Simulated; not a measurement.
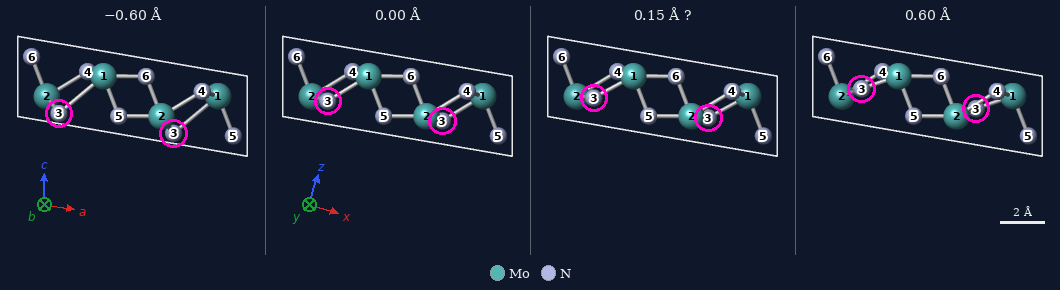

A scan of solid MoN$_{2}$ (C2/m): N3 (one in each cell of 6 atoms) is moved along Cartesian [0 0 1], all else fixed. Style: ball-and-stick. Shown: the conventional cell (2 times the calculation's cell), along the b axis. The ringed atoms are those of the scanned coordinate.  Lengths and directions refer to the drawn axes.

All numbers below come from DFT PBEsol, scalar-relativistic, plane waves, PAW. Settings: plane-wave cutoff 420 eV; k-point mesh 14 × 14 × 14; occupations gaussian; smearing width 0.15 eV; no spin polarisation. Energies (free energies at the smearing named) are counted from the relaxed crystal.

| displacement (Å) | E − E(ref) (meV/cell) |
| --- | --- |
| −0.60 | 944 |
| −0.30 | 250 |
| 0.00 | 0 |
| 0.15 | ? |
| 0.45 | 850 |
| 0.60 | 1625 |

Q: Fill in the missing row.

A: A straight line between the two neighbours gives 283 meV/cell. A cubic through the four nearest rows (−0.30, 0.00, 0.45, 0.60) gives, with Lagrange weights, (−0.1000)(250) + (0.7500)(0) + (0.6000)(850) + (−0.2500)(1625) = 79 meV/cell. The calculation gives 79 meV/cell, so the cubic is right to the digits shown and the straight line 204 meV/cell too high, as the curve bends upwards here.

The whole profile:

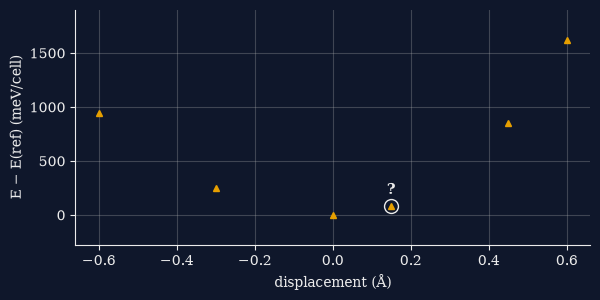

Timing: 6 of the runs behind this (PBEsol single point; inputs of 6 atoms) took 38 to 57 s of wall time each (median 55 s), on one thread of AMD EPYC 9R45 (Zen 5). Launch command: `dft run input.yaml --threads 1 --pin off --max-ram 2560MiB --backend cpu --events-out ev --progress --plain --runs-dir out`. The hosts were shared, so the times are rough. The program was a development build.
